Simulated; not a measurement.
## Two runs on V

System: V (Fm-3m, 1 atom in the cell).
Method of run A: DFT, PBE, plane waves, PAW, spin-polarised.

The structure derives from an entry of the Crystallography Open Database. Text and figures count atoms from 1; the logs count them from 0 in places.

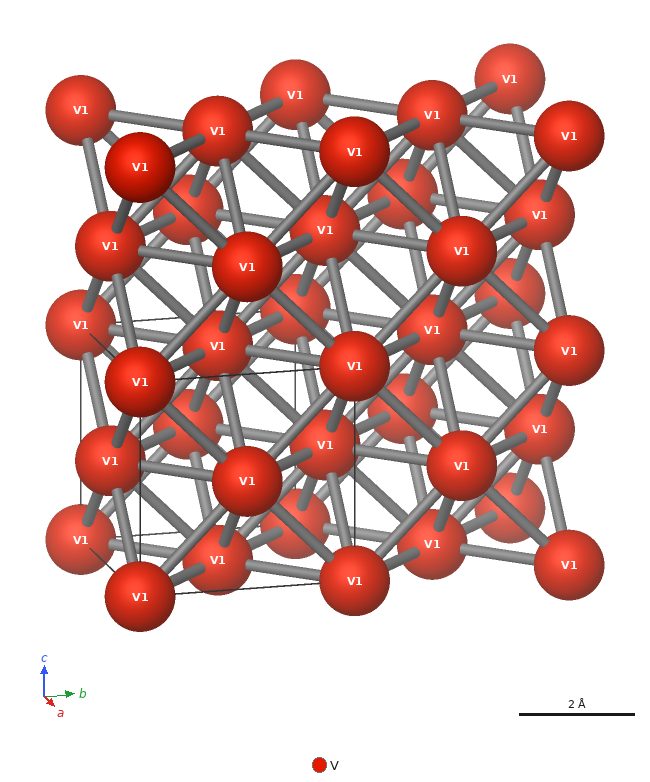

The starting structure (ball-and-stick view of the cell 4 times as large as that of the calculation, set on its symmetry axes, repeated 1 × 2 × 2, seen slightly off an axis; atoms are numbered from 1 in the order of the input). Near neighbours in the crystal (not all of them lie inside the picture): V has 12 V at 2.75 Å.

**Input file, run A**
```yaml
crystal:
  lattice:
    - [0.0, 1.9442426514, 1.9442426514]
    - [1.9442426514, 0.0, 1.9442426514]
    - [1.9442426514, 1.9442426514, 0.0]
  atoms:
    - { symbol: V, position: [0.0, 0.0, 0.0], spin: 1.5 }
magnetization:
  spin_polarized: true
kpoints:
  mp_grid: { grid: [15, 15, 15] }
scf:
  occupations: { method: cold, width: 0.05 }
hamiltonian:
  xc: pbe
  pseudopotentials: { kind: paw }
output:
  forces: true
  stress: true
  efg: { contact_densities: true }
relax:
  f_tol: 0.005
  max_steps: 80
  cell: {}
```

Command:
```bash
dft run input.yaml --threads 1 --pin off --max-ram 3072MiB --backend cpu --events-out ev --progress --plain --runs-dir out
```

Hardware: 1 thread of an Arm (aarch64) CPU, shared host.

**Output, shortened to warnings, some set-up lines, iterations and results (run A)**
```
WARN: the starting moments were not kept: the SCF closed with an absolute magnetisation of 4.3e-6 μB, where they sum to 1.5 μB in size (1 site). That is at most 0.1 of that sum. Measured as dr2_m measures the in/out step, that magnetisation stands 6.7e-12 eV from none, at or under the dr2_threshold of 1.0e-7 eV: it is no larger than a step whose dr2_m would equal this threshold. The system may …
Basis set: ecut = 420 eV, 283 PW (Γ), exchange–correlation on 40×40×40 points (8 copies of the dense FFT grid, shifted against one another)
Symmetry: 48 space group operations
k-points: 120 of 3375
Initial density: superposition of atomic densities (chi_scale 0.1, normalization cell)
[...]
SCF iter   1: F=—  HF=-2912.472910 eV  |F-HF|=—  |Δ(HF+E_count)|=         —  Δρ=8.69e-2 (↑8.69e-2 ↓2.16e-2)  dr2=1.31e0  dr2_m=2.18e-1  M=1.053 μB ∫|m|=1.054 μB  β_m=0.30  …
SCF iter   2: F=—  HF=-2911.796178 eV  |F-HF|=—  |Δ(HF+E_count)|=   6.77e-1  Δρ=3.27e-2 (↑3.27e-2 ↓2.09e-2)  dr2=6.60e-2  dr2_m=8.08e-2  M=1.072 μB ∫|m|=1.073 μB  β_m=0.36  …
SCF iter   3: F=—  HF=-2912.193771 eV  |F-HF|=—  |Δ(HF+E_count)|=         —  Δρ=8.17e-2 (↑8.17e-2 ↓6.88e-2)  dr2=6.24e-2  dr2_m=7.50e-1  M=0.194 μB ∫|m|=0.194 μB  β_m=1.00  …
SCF iter   4: F=—  HF=-2912.190472 eV  |F-HF|=—  |Δ(HF+E_count)|=   3.30e-3  Δρ=3.01e-2 (↑2.57e-2 ↓3.01e-2)  dr2=3.98e-1  dr2_m=1.75e-3  M=0.115 μB ∫|m|=0.115 μB  β_m=0.36  …
SCF iter   5: F=—  HF=-2912.130982 eV  |F-HF|=—  |Δ(HF+E_count)|=   5.95e-2  Δρ=6.41e-3 (↑4.60e-3 ↓6.41e-3)  dr2=5.64e-3  dr2_m=2.72e-3  M=0.082 μB ∫|m|=0.082 μB  β_m=0.37  …
[... 42 lines ...]
SCF iter   3: F=—  HF=-2912.167116 eV  |F-HF|=—  |Δ(HF+E_count)|=   1.57e-7  S|Δr|=    0.00e0  Δρ=1.20e-5 (↑1.20e-5 ↓1.20e-5)  dr2=4.35e-8  dr2_m=7.09e-13  M=-0.000 μB …
SCF iter   4: F=—  HF=-2912.167116 eV  |F-HF|=—  |Δ(HF+E_count)|=   6.47e-9  S|Δr|=    0.00e0  Δρ=2.20e-6 (↑2.20e-6 ↓2.18e-6)  dr2=6.67e-10  dr2_m=3.37e-13  M=-0.000 μB …
SCF iter   5: F=-2912.167116 eV  HF=-2912.167116 eV  |F-HF|=0.00e0  |Δ(HF+E_count)|=  6.70e-10  S|Δr|=    0.00e0  Δρ=9.44e-8 (↑9.44e-8 ↓7.41e-8)  dr2=1.60e-12  dr2_m=6.19e-14 …
SCF 5 converged in 5 iterations: F = -2912.167116 eV  dr2 = 1.60e-12
relax step   5: F+E_penalty+E_count = -2912.16711642 eV  Δ(F+E_penalty+E_count) = +3.602e-4 eV  max|allowed force component| = 0.000e0 eV/Å  Δτ_max = 0.0000 Å  P = -0.011 GPa …
basis re-selected at this cell: Δ(F+E_penalty+E_count) = +3.602e-4 eV, ΔP = +0.000 GPa vs the last step (what re-selecting the basis moved, of the pressure what is left beyond the Pulay correction that the steps carried, after the strain that the cell walked since its last selection, with what the …
SCF converged after 5 iterations
Stability not checked: this state was not tested for a lower state beside it, because cold or Methfessel-Paxton smearing, or corrected tetrahedra, fill the levels in a way that the test cannot read (fill_not_monotonic; see scf.lower_state_search)
Magnetization: -0.0000 μB (6.5000 up, 6.5000 down)
Absolute magnetization: 0.0000 μB (∫|ρ↑−ρ↓|, with the PAW one-centre terms)
Spin contamination: 0.0000 ħ² per cell (⟨S²⟩ above its minimum at these occupations)
Per-site moments (μB) at R_I (Å): [(-4.3975783534823006e-7, 1.1130430327994685)]
Free energy (F): -2912.167116 eV
Harris-Foulkes:  -2912.167116 eV  (|F-HF|=0.00e0)
Internal energy: -2912.167450 eV  (E = F + TS)
E sigma→0 (E₀):  -2912.167228 eV
Entropy (-TS):   0.000334 eV (0.334 meV/atom)
Fermi energy:    16.239064 eV
--- Per-component energies (eV) ---
  E_band       = -152.122167
  E_kinetic    = 335.566235
  E_local      = -915.024223  (includes V_loc(G=0)·N_el)
  E_nonlocal   = -45.829840
  E_hartree    = 417.689799
  E_xc         = -130.259625
  E_vxc        = -165.113003  (∫ρ·V_xc dr)
  E_paw        = -1112.362552  (= ΣΔE_a)
  E_vpaw       = -197.101174  (= ΣTr[D̂ρ^β])
  E_aug_tail   = 0.000278  (compensation charges beyond the density's cutoff)
  E_ewald      = -1461.947523
  E_smearing   = 0.000334  (= −TS)
  E_closure    = -0.000000  (closes the sum)
  Σ components = -2912.167116   (vs F -2912.167116, Δ=0.00e0)
--- Forces (eV/Å), atoms counted from 1 ---
  atom   1  V     -0.00000000     0.00000000     0.00000000
  max |Σ_I F_I| component: 4.52e-32 eV/Å
--- Stress (GPa, compression-positive) ---
       -0.011427       0.000000      -0.000000
        0.000000      -0.011427      -0.000000
       -0.000000       0.000000      -0.011427
  P = ⅓ Tr σ = -0.0114 GPa (-0.114 kbar)
--- PAW observables at the nuclei: V_zz in 10²¹ V/m², potentials from the cell's mean, atoms counted from 1 ---
  atom   1  V  V_zz =    -0.000000   η = 0.0000   by run symmetry: forbidden
[...]
```

The input of run B differs as follows (lines with − go, lines with + come):
```diff
-  occupations: { method: cold, width: 0.05 }
+  occupations: { method: fermi_dirac, width: 0.05 }
```

What does this change do to the results?

The energy of run B (smearing taken to zero) is 0.03 meV per atom lower, which measures how much it depends on this numerical setting. The SCF takes 47 iterations over all geometry steps against 42.

**Output, shortened to warnings, some set-up lines, iterations and results (run B)**
```
WARN: the starting moments were not kept: the SCF closed with an absolute magnetisation of 5.3e-6 μB, where they sum to 1.5 μB in size (1 site). That is at most 0.1 of that sum. Measured as dr2_m measures the in/out step, that magnetisation stands 1.2e-11 eV from none, at or under the dr2_threshold of 1.0e-7 eV: it is no larger than a step whose dr2_m would equal this threshold. The system may …
Basis set: ecut = 420 eV, 283 PW (Γ), exchange–correlation on 40×40×40 points (8 copies of the dense FFT grid, shifted against one another)
Symmetry: 48 space group operations
k-points: 120 of 3375
Initial density: superposition of atomic densities (chi_scale 0.1, normalization cell)
[...]
SCF iter   1: F=—  HF=-2912.477301 eV  |F-HF|=—  |Δ(HF+E_count)|=         —  Δρ=8.74e-2 (↑8.74e-2 ↓2.17e-2)  dr2=1.31e0  dr2_m=2.24e-1  M=1.045 μB ∫|m|=1.046 μB  β_m=0.30  …
SCF iter   2: F=—  HF=-2911.802364 eV  |F-HF|=—  |Δ(HF+E_count)|=   6.75e-1  Δρ=3.30e-2 (↑3.30e-2 ↓2.11e-2)  dr2=6.70e-2  dr2_m=8.25e-2  M=1.064 μB ∫|m|=1.064 μB  β_m=0.36  …
SCF iter   3: F=—  HF=-2912.201084 eV  |F-HF|=—  |Δ(HF+E_count)|=         —  Δρ=8.22e-2 (↑8.22e-2 ↓6.94e-2)  dr2=6.09e-2  dr2_m=7.61e-1  M=0.182 μB ∫|m|=0.182 μB  β_m=1.00  …
SCF iter   4: F=—  HF=-2912.196202 eV  |F-HF|=—  |Δ(HF+E_count)|=   4.88e-3  Δρ=2.92e-2 (↑2.63e-2 ↓2.92e-2)  dr2=3.94e-1  dr2_m=1.10e-3  M=0.115 μB ∫|m|=0.115 μB  β_m=0.36  …
SCF iter   5: F=—  HF=-2912.137909 eV  |F-HF|=—  |Δ(HF+E_count)|=   5.83e-2  Δρ=5.94e-3 (↑4.27e-3 ↓5.94e-3)  dr2=5.87e-3  dr2_m=2.08e-3  M=0.083 μB ∫|m|=0.083 μB  β_m=0.38  …
[... 47 lines ...]
SCF iter   6: F=—  HF=-2912.174446 eV  |F-HF|=—  |Δ(HF+E_count)|=   3.61e-9  Δρ=2.17e-7 (↑2.17e-7 ↓2.15e-7)  dr2=2.35e-11  dr2_m=9.83e-17  M=-0.000 μB ∫|m|=0.000 μB  β_m=0.95 …
SCF iter   7: F=—  HF=-2912.174446 eV  |F-HF|=—  |Δ(HF+E_count)|=  6.73e-11  Δρ=2.32e-9 (↑2.08e-9 ↓2.32e-9)  dr2=2.38e-15  dr2_m=1.08e-17  M=0.000 μB ∫|m|=0.000 μB  β_m=0.94  …
SCF iter   8: F=-2912.174446 eV  HF=-2912.174446 eV  |F-HF|=0.00e0  |Δ(HF+E_count)|=  4.55e-13  Δρ=3.04e-9 (↑2.94e-9 ↓3.04e-9)  dr2=4.57e-15  dr2_m=1.20e-18  M=0.000 μB …
SCF 5 converged in 8 iterations: F = -2912.174446 eV  dr2 = 4.57e-15
relax step   5: F+E_penalty+E_count = -2912.17444616 eV  Δ(F+E_penalty+E_count) = +3.598e-4 eV  max|allowed force component| = 0.000e0 eV/Å  Δτ_max = 0.0000 Å  P = -0.011 GPa …
basis re-selected at this cell: Δ(F+E_penalty+E_count) = +3.598e-4 eV, ΔP = +0.000 GPa vs the last step (what re-selecting the basis moved, of the pressure what is left beyond the Pulay correction that the steps carried, after the strain that the cell walked since its last selection, with what the …
SCF converged after 8 iterations
Magnetization: 0.0000 μB (6.5000 up, 6.5000 down)
Absolute magnetization: 0.0000 μB (∫|ρ↑−ρ↓|, with the PAW one-centre terms)
Spin contamination: 0.0000 ħ² per cell (⟨S²⟩ above its minimum at these occupations)
Per-site moments (μB) at R_I (Å): [(2.7592969049722546e-9, 1.1131852289566468)]
Free energy (F): -2912.174446 eV
Harris-Foulkes:  -2912.174446 eV  (|F-HF|=0.00e0)
Internal energy: -2912.160064 eV  (E = F + TS)
E sigma→0 (E₀):  -2912.167255 eV
Entropy (-TS):   -0.014382 eV (-14.382 meV/atom)
Fermi energy:    16.245332 eV
--- Per-component energies (eV) ---
  E_band       = -152.173140
  E_kinetic    = 335.566117
  E_local      = -915.352708  (includes V_loc(G=0)·N_el)
  E_nonlocal   = -45.809308
  E_hartree    = 417.822669
  E_xc         = -130.253537
  E_vxc        = -165.104916  (∫ρ·V_xc dr)
  E_paw        = -1112.372799  (= ΣΔE_a)
  E_vpaw       = -197.117938  (= ΣTr[D̂ρ^β])
  E_aug_tail   = 0.000279  (compensation charges beyond the density's cutoff)
  E_ewald      = -1461.760776
  E_smearing   = -0.014382  (= −TS)
  E_closure    = 0.000000  (closes the sum)
  Σ components = -2912.174446   (vs F -2912.174446, Δ=0.00e0)
--- Forces (eV/Å), atoms counted from 1 ---
  atom   1  V     -0.00000000     0.00000000    -0.00000000
  max |Σ_I F_I| component: 6.57e-32 eV/Å
--- Stress (GPa, compression-positive) ---
       -0.010792      -0.000000      -0.000000
       -0.000000      -0.010792       0.000000
       -0.000000       0.000000      -0.010792
  P = ⅓ Tr σ = -0.0108 GPa (-0.108 kbar)
--- PAW observables at the nuclei: V_zz in 10²¹ V/m², potentials from the cell's mean, atoms counted from 1 ---
  atom   1  V  V_zz =    +0.000000   η = 0.0000   by run symmetry: forbidden
            electrostatic potential = -2697.221599 V   contact ρ = 66012.250829 e/Å³   contact ρ_s (e/Å³): all electrons +0.000000, valence +0.000000
--- Relaxed structure (4 steps of the walk, 4 accepted, 1 SCFs on fresh bases) ---
[...]
```

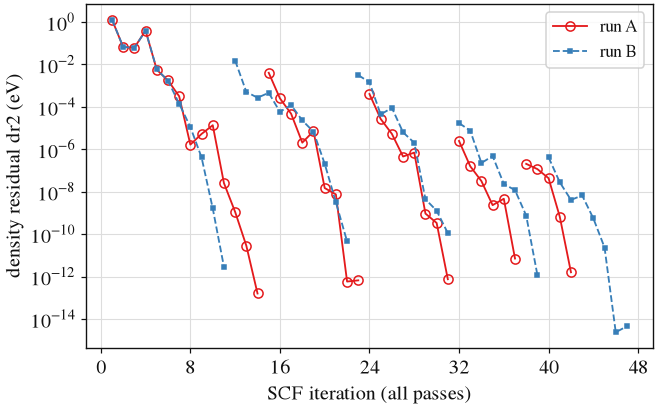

Convergence of the two runs: density residual dr2 against the SCF iteration. A break in a curve parts two SCF passes. Run A takes 42 iterations in all, and run B takes 47.

**The two runs side by side**

| quantity | run A | run B |
| --- | --- | --- |
| outcome | converged | converged |
| free energy per atom (eV) | −2912.1671 | −2912.1744 |
| energy per atom, smearing taken to zero (eV) | −2912.1672 | −2912.1673 |
| net moment of the cell (μB) | 0.00 | 0.00 |
| absolute moment of the cell (μB) | 0.00 | 0.00 |
| pressure (GPa) | −0.01 | −0.01 |
| volume per atom (Å³) | 13.89 | 13.90 |
| largest force (eV/Å) | 0.000 | 0.000 |
| SCF iterations | 42 | 47 |
| irreducible k-points | 120 | 120 |
| wall time (shared host) | 12 s | 13 s |

For both runs: Warnings: starting moments were lost or changed.
